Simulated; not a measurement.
# Sb (I4/mcm): further runs

Runs on Sb. Level: PBEsol. Tasks: elastic constants, density of states.

All numbers are computed with an electronic-structure code; they aren't measurements. Logs are shortened: lines on timing, memory, paths and dates and some standing lists are left out, and cuts for length are marked.

**1. The structure**

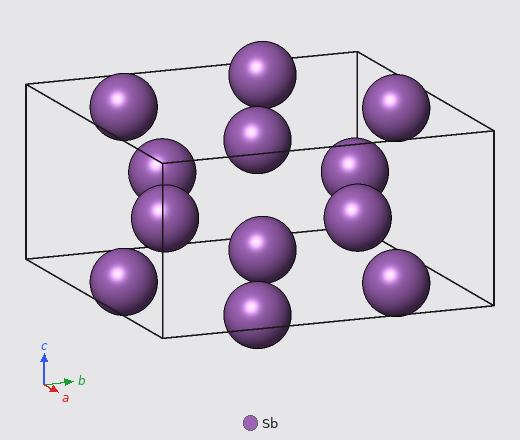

The structure, seen slightly off an axis (antimony purple).

This isn't the form of Sb at room conditions, which is rhombohedral.

**2. Elastic constants, PBEsol**

Input file input.yaml:

```yaml
crystal:
  lattice:
    - [-4.0300106443, 4.0300106443, 2.0254867038]
    - [4.0300106443, -4.0300106443, 2.0254867038]
    - [4.0300106443, 4.0300106443, -2.0254867038]
  atoms:
    - { symbol: Sb, position: [0.65126306, 0.15126306, 0.80252612] }
    - { symbol: Sb, position: [0.15126306, 0.34873694, 0.5] }
    - { symbol: Sb, position: [0.34873694, 0.84873694, 0.19747388] }
    - { symbol: Sb, position: [0.84873694, 0.65126306, 0.5] }
hamiltonian:
  xc: pbesol
  pseudopotentials: { kind: paw }
kpoints:
  mp_grid: { grid: [6, 6, 6] }
scf:
  occupations: { method: fermi_dirac, width: 0.05 }
output:
  forces: true
  stress: true
elastic:
  mode: relaxed_ion
  stencil: two_point
```

Potentials or basis: built-in PAW.

Started as:

```console
$ dft run input.yaml --threads 2 --pin off --max-ram 5632MiB --backend cpu --events-out ev --progress --plain --runs-dir out
```

The program printed:

```text
Warning: RAYON_NUM_THREADS=2 ignored (pool sized by the plan → 2); use --threads N
Engine: dft, aarch64-unknown-linux-gnu
Pseudopotentials: kind: paw
Pseudopotential: Sb, paw, valence charge 15, recommended cutoff 420 eV (normal), Sb.paw
Functional definition: PBEsol
  exchange = pbesol_x
  correlation = pbesol_c
Crystal: 4 atoms, lattice volume = 131.584 Å³
Basis set: ecut = 420 eV, 2571 PW (Γ), exchange–correlation on 90×90×90 points (8 copies of the dense FFT grid, shifted against one another)
Bands: 36, of which v1, the nominal top of the filled ones, is band 30 counted from 1 (29 counted from 0)
Symmetry: 16 space group operations
Space group: I4/mcm (ITA 140), of the structure as read, at distance tolerance 5.1e-5 Å
k-points: 30 of 216
Non-local potential: Sb, projectors of the file, l = 0: 2, l = 1: 2, l = 2: 2, l = 3: 2
PAW form: soft (Blöchl's): semilocal exchange-correlation on the pseudo side does not see the compensation charge
PAW frozen core: Sb, regenerated for the run's functional, and the local potential with it (the file was generated under x = pbe(κ = 0.804, μ = 0.2195149727645171), c = pbe(β = 0.06672455060314922))
PAW one-centre angular grid: Sb, 590 points (default); XC on 64 Gauss nodes
Initial density: superposition of atomic densities (neutral atoms: chi_scale 0, normalization atom), corrected by the library's trained network
Initial wavefunctions: pseudopotential atomic-orbital guess
Functional: x = pbesol(κ = 0.804, μ = 0.12345679012345678), c = pbesol(β = 0.046)
SCF iter   1: F=—  HF=-25631.213384 eV  |F-HF|=—  |Δ(HF+E_count)|=         —  Δρ=2.67e-3  dr2=4.84e-3  ethr=1.77e-3  ⟨swp⟩=7.4  Hψ=4571  notcnv=0  defer=1
preconditioner: auto → LDOS  [metal: Δε(μ)=0.005 eV  Ē_g=7.565 eV  σ=0.050 eV  W_gap=0.02  n_scr=36 (ndim 8)  ℏωp=14.5 eV  f_vac=0.110  D(μ)=4.08/eV (n_scr^D=36)  β→1.0]
SCF iter   2: F=—  HF=-25631.210828 eV  |F-HF|=—  |Δ(HF+E_count)|=   2.56e-3  Δρ=5.59e-4  dr2=4.08e-4  ethr=8.07e-6  ⟨swp⟩=2.1  Hψ=2289  notcnv=0  defer=6
SCF iter   3: F=—  HF=-25631.210833 eV  |F-HF|=—  |Δ(HF+E_count)|=   4.69e-6  Δρ=3.43e-4  dr2=1.99e-4  ethr=6.80e-7  ⟨swp⟩=2.1  Hψ=1983  notcnv=0  defer=6
SCF iter   4: F=—  HF=-25631.210782 eV  |F-HF|=—  |Δ(HF+E_count)|=   5.15e-5  Δρ=1.23e-4  dr2=1.82e-5  ethr=3.32e-7  ⟨swp⟩=2.6  Hψ=1968  notcnv=0  defer=6
SCF iter   5: F=—  HF=-25631.210771 eV  |F-HF|=—  |Δ(HF+E_count)|=   1.06e-5  Δρ=2.44e-5  dr2=1.44e-6  ethr=3.04e-8  ⟨swp⟩=2.0  Hψ=1975  notcnv=0  defer=6
SCF iter   6: F=—  HF=-25631.210716 eV  |F-HF|=—  |Δ(HF+E_count)|=   5.45e-5  Δρ=5.28e-6  dr2=6.66e-8  ethr=2.40e-9  ⟨swp⟩=3.0  Hψ=2108  notcnv=0  defer=6
SCF iter   7: F=—  HF=-25631.210716 eV  |F-HF|=—  |Δ(HF+E_count)|=   1.47e-9  Δρ=1.21e-6  dr2=4.76e-9  ethr=1.11e-10  ⟨swp⟩=3.0  Hψ=2021  notcnv=0  defer=6
SCF iter   8: F=—  HF=-25631.210716 eV  |F-HF|=—  |Δ(HF+E_count)|=   1.05e-9  Δρ=4.41e-7  dr2=3.10e-10  ethr=7.94e-12  ⟨swp⟩=3.0  Hψ=2145  notcnv=0  defer=6
SCF iter   9: F=—  HF=-25631.210716 eV  |F-HF|=—  |Δ(HF+E_count)|=  6.55e-11  Δρ=1.18e-7  dr2=1.32e-11  ethr=5.17e-13 (applied; sched 1.00e-12)  ⟨swp⟩=2.0  Hψ=1979  notcnv=0  defer=10
SCF iter  10: F=—  HF=-25631.210716 eV  |F-HF|=—  |Δ(HF+E_count)|=  3.64e-12  Δρ=1.87e-8  dr2=2.21e-13  ethr=2.20e-14 (applied; sched 1.00e-12)  ⟨swp⟩=2.0  Hψ=1980  notcnv=0  defer=10
SCF iter  11: F=-25631.210716 eV  HF=-25631.210716 eV  |F-HF|=3.64e-12  |Δ(HF+E_count)|=  3.64e-12  Δρ=3.60e-9  dr2=1.24e-14  ethr=1.00e-12  ⟨swp⟩=5.6  Hψ=3491  notcnv=0
SCF 1 converged in 11 iterations: F = -25631.210716 eV  dr2 = 1.24e-14
relax step   1: F+E_penalty+E_count = -25631.21071649 eV  Δ(F+E_penalty+E_count) = +0.000e0 eV  max|allowed force component| = 6.651e-2 eV/Å  Δτ_max = 0.0000 Å  (11 SCF iters, accepted)
Initial density: handed on by an earlier stage of this run
Initial wavefunctions: pseudopotential atomic-orbital guess (no wavefunctions were taken with the density)
SCF iter   1: F=—  HF=-25635.432228 eV  |F-HF|=—  |Δ(HF+E_count)|=         —  Δρ=8.87e-2  dr2=1.31e1  ethr=3.10e-3  ⟨swp⟩=7.5  Hψ=4525  notcnv=0
preconditioner: auto → LDOS  [insulator: Δε(μ)=0.129 eV  Ē_g=7.687 eV  σ=0.050 eV  W_gap=0.51  n_scr=36 (ndim 8)  ℏωp=14.5 eV  f_vac=0.112  D(μ)=2.00/eV (n_scr^D=8)  ε∞_Penn≈4.5  β→1.0]
SCF iter   2: F=—  HF=-25637.090796 eV  |F-HF|=—  |Δ(HF+E_count)|=    1.66e0  Δρ=9.53e-2  dr2=1.88e1  ethr=3.10e-3  ⟨swp⟩=4.2  Hψ=3633  notcnv=0  defer=8
SCF iter   3: F=—  HF=-25631.401920 eV  |F-HF|=—  |Δ(HF+E_count)|=    5.69e0  Δρ=1.84e-2  dr2=6.75e-1  ethr=3.10e-3  ⟨swp⟩=3.6  Hψ=2625  notcnv=0  defer=10
SCF iter   4: F=—  HF=-25631.215985 eV  |F-HF|=—  |Δ(HF+E_count)|=   1.86e-1  Δρ=1.44e-3  dr2=4.94e-3  ethr=1.13e-3  ⟨swp⟩=3.0  Hψ=2332  notcnv=0  defer=11
SCF iter   5: F=—  HF=-25631.214611 eV  |F-HF|=—  |Δ(HF+E_count)|=   1.37e-3  Δρ=4.10e-4  dr2=3.18e-4  ethr=8.24e-6  ⟨swp⟩=2.0  Hψ=2023  notcnv=0  defer=11
[... 426 lines left out ...]
  E_hartree    = 3315.227378
  E_xc         = -549.875881
  E_vxc        = -386.270640  (∫ρ·V_xc dr)
  E_paw        = -17996.669249  (= ΣΔE_a)
  E_vpaw       = -1972.770088  (= ΣTr[D̂ρ^β])
  E_aug_tail   = -0.000007  (compensation charges beyond the density's cutoff)
  E_ewald      = -5378.393051
  E_core_change = 1.327428  (= ΣΔE_core)
  E_smearing   = -0.030187  (= −TS)
  E_closure    = 0.000000  (closes the sum)
  Σ components = -25631.215652   (vs F -25631.215652, Δ=0.00e0)
--- Forces (eV/Å), atoms counted from 1 ---
  atom   1  Sb    -0.00001659    -0.00001659    -0.00000000
  atom   2  Sb     0.00001659    -0.00001659     0.00000000
  atom   3  Sb     0.00001659     0.00001659     0.00000000
  atom   4  Sb    -0.00001659     0.00001659    -0.00000000
  max |Σ_I F_I| component: 2.60e-18 eV/Å
--- Stress (GPa, compression-positive) ---
       -0.204888      -0.000000      -0.000000
       -0.000000      -0.204888      -0.000000
        0.000000      -0.000000      -0.029520
  P = ⅓ Tr σ = -0.1464 GPa (-1.464 kbar)
--- Band table (eV; the first three rows and the last of 30) ---
  k-point 0: bands = ["-20.5555", "-20.5555", "-20.5226", "-20.5145", "-20.5145", "-20.5131", "-20.4841", "-20.4761", "-20.4699", "-20.4651", "-20.4574", "-20.4574", "-20.4261", "-20.4258", "-20.4258", "-20.4208", "-20.4208", "-20.4108", "-20.4029", "-20.3513", "-4.0171", "-0.4441", "0.5477", "0.5477", "3.6965", "6.9102", "7.3278", "7.4888", "7.4888", "7.7003", "7.7003", "8.0509", "11.2356", "11.2356", "11.8806", "12.0752"]
  k-point 1: bands = ["-20.5603", "-20.5564", "-20.5215", "-20.5201", "-20.5126", "-20.5044", "-20.4893", "-20.4749", "-20.4746", "-20.4665", "-20.4522", "-20.4517", "-20.4312", "-20.4291", "-20.4209", "-20.4191", "-20.4185", "-20.4128", "-20.3990", "-20.3546", "-3.9219", "-0.9458", "0.5766", "0.7962", "4.1365", "6.2871", "6.8071", "7.1986", "7.6910", "8.1063", "8.2471", "8.4633", "11.0381", "11.2897", "12.3376", "12.5064"]
  k-point 2: bands = ["-20.5688", "-20.5580", "-20.5263", "-20.5152", "-20.5081", "-20.4977", "-20.4954", "-20.4825", "-20.4727", "-20.4665", "-20.4493", "-20.4439", "-20.4400", "-20.4277", "-20.4215", "-20.4179", "-20.4175", "-20.4030", "-20.3936", "-20.3641", "-3.6761", "-1.6859", "0.6370", "1.0117", "5.1409", "5.6830", "6.3971", "6.7426", "7.6727", "8.4942", "8.6269", "9.5719", "10.8882", "11.6015", "12.5139", "12.5166"]
  k-point 29: bands = ["-20.6089", "-20.5331", "-20.5077", "-20.5006", "-20.4964", "-20.4891", "-20.4880", "-20.4880", "-20.4858", "-20.4858", "-20.4590", "-20.4590", "-20.4424", "-20.4347", "-20.4186", "-20.4156", "-20.4156", "-20.3820", "-20.3791", "-20.3791", "-2.6631", "-1.9891", "-1.9891", "3.2971", "4.2916", "5.6445", "7.2280", "7.2280", "8.5577", "9.5223", "10.4230", "10.4230", "10.4935", "10.6015", "10.6015", "11.1682"]
--- Elastic constants: 4 strain directions × 2 members + reference (group order 16) ---
  dense FFT box of the reference and of every strained cell: 45×45×45
  strains applied: 11, 33, 23, 12; error gains: componentwise 1.00 (the most a stress slope's error grows in a printed constant), spectral 1.41 (1 for all six strains in a standard setting)
  reference relaxed by the batch: 5 steps; max|allowed force component| 6.65e-2 eV/Å at the deck's positions, 1.66e-5 at the last accepted step, 1.66e-5 by the solve of record
  largest displacement 2.5e-2 Å; the constants are those of the deck's cell at these positions:
  atoms:
    - { symbol: Sb, position: [0.6490896188691979, 0.14908961886919786, 0.7981792377383958] }
    - { symbol: Sb, position: [0.14908961886919786, 0.3509103811308022, 0.5] }
    - { symbol: Sb, position: [0.3509103811308023, 0.8509103811308024, 0.2018207622616043] }
    - { symbol: Sb, position: [0.8509103811308022, 0.6490896188691979, 0.5] }
  C = ∂σ_k/∂η_j (tension-positive GPa; Voigt order 11 22 33 23 13 12):
        28.236     30.379     42.114      0.000     -0.000      0.000
        30.379     28.236     42.114      0.000     -0.000      0.000
        42.310     42.310     81.842      0.000     -0.000     -0.000
        -0.000     -0.000      0.000    -27.717      0.000      0.000
         0.000      0.000     -0.000      0.000    -27.717      0.000
        -0.000      0.000      0.000      0.000     -0.000     -4.550
  reference stress σ⁰ (GPa):      0.205      0.205      0.030      0.000     -0.000      0.000
  C* (energy form; C + prestress term) asymmetry max|C*_kj − C*_jk| = 2.000e-2 GPa — a small one proves nothing (zero by symmetry where the batch's group is 432, −43m or m−3m); a large one is finite-difference/SCF noise where every solve meets its electron count
  moduli (Voigt/Reuss/Hill, GPa): K = 40.88/23.08/31.98   G = -10.43/-4.87/-7.65   E = -24.94   ν = 0.630
  mechanically stable: NO (min eigenvalue of sym C = -27.72 GPa)
  strain η (Voigt 11):  stress-route row diagonal C_11 = 28.24 GPa, energy-path curvature d²(F+E_count+ΔE)/dδ²/Ω₀ = 28.21 GPa
         δ    σ_11 (GPa)             F (eV)   n_scf  n_hpsi   n_pw
    -2.000e-3       0.1483      -25631.2159371       3   18811   2582   relax 4 steps, max|allowed force component| 6.24e-6 eV/Å
     2.000e-3       0.2613      -25631.2152717       3   18839   2603   relax 3 steps, max|allowed force component| 1.15e-6 eV/Å
  strain η (Voigt 33):  stress-route row diagonal C_33 = 81.84 GPa, energy-path curvature d²(F+E_count+ΔE)/dδ²/Ω₀ = 81.86 GPa
         δ    σ_33 (GPa)             F (eV)   n_scf  n_hpsi   n_pw
    -2.000e-3      -0.1335      -25631.2155681       3   12203   2587   relax 2 steps, max|allowed force component| 1.26e-5 eV/Å
     2.000e-3       0.1939      -25631.2154720       3   12252   2599   relax 2 steps, max|allowed force component| 3.43e-5 eV/Å
  strain η (Voigt 23):  stress-route row diagonal C_44 = -27.72 GPa, energy-path curvature d²(F+E_count+ΔE)/dδ²/Ω₀ = -28.32 GPa
         δ    σ_23 (GPa)             F (eV)   n_scf  n_hpsi   n_pw
    -2.000e-3       0.0554      -25631.2156981       3   27894   2597   relax 5 steps, max|allowed force component| 4.12e-5 eV/Å
     2.000e-3      -0.0554      -25631.2156981       3   27859   2597   relax 4 steps, max|allowed force component| 8.73e-6 eV/Å
  strain η (Voigt 12):  stress-route row diagonal C_66 = -4.55 GPa, energy-path curvature d²(F+E_count+ΔE)/dδ²/Ω₀ = -4.67 GPa
         δ    σ_12 (GPa)             F (eV)   n_scf  n_hpsi   n_pw
    -2.000e-3       0.0091      -25631.2156577       3   18886   2601   relax 3 steps, max|allowed force component| 2.59e-6 eV/Å
     2.000e-3      -0.0091      -25631.2156577       3   18861   2601   relax 3 steps, max|allowed force component| 2.93e-7 eV/Å
```

Run time: 4.2 min. Hardware: 2 threads of Arm Neoverse V1, shared host; peak memory 0.63 GiB.

Results:

```yaml
Free_energy: -25631.2157 eV
Pressure: -0.1 GPa
Band_gap_on_the_k_mesh: none (metal or under the smearing width)
Voigt_bulk_modulus: 41 GPa
```

Stress tensor (GPa, compression positive):
```
-0.20  0.00  0.00
 0.00 -0.20  0.00
 0.00  0.00 -0.03
```

Levels at points of the mesh, in eV from the Fermi level:
| k point | band 27 | band 28 | band 29 | band 30 | band 31 | band 32 | band 33 | band 34 |
| --- | --- | --- | --- | --- | --- | --- | --- | --- |
| (0.00, 0.00, 0.00) | -1.31 | -1.15 | -1.15 | -0.94 | -0.94 | -0.59 | 2.60 | 2.60 |
| (0.00, 0.00, -0.50) | -2.38 | -2.34 | -0.97 | 0.09 | 0.14 | 1.71 | 1.84 | 2.89 |
| (0.00, -0.50, 0.00) | -2.38 | -2.38 | -1.14 | -1.14 | -0.55 | -0.55 | 2.60 | 2.60 |
| (-0.50, -0.50, -0.50) | -1.41 | -1.41 | -0.08 | 0.88 | 1.78 | 1.78 | 1.85 | 1.96 |

Elastic tensor in Voigt notation (GPa, in the Cartesian axes of the cell as first typed):
```
 28  30  42   0   0   0
 30  28  42   0   0   0
 42  42  82   0   0   0
  0   0   0 -28   0   0
  0   0   0   0 -28   0
  0   0   0   0   0  -5
```

Caveat: the elastic tensor has a negative eigenvalue, so either the cell is unstable as it stands or the mesh is too thin. Spin-orbit coupling is left out, which matters for the levels of Sb.

(Part 1 of 2 ends here.)
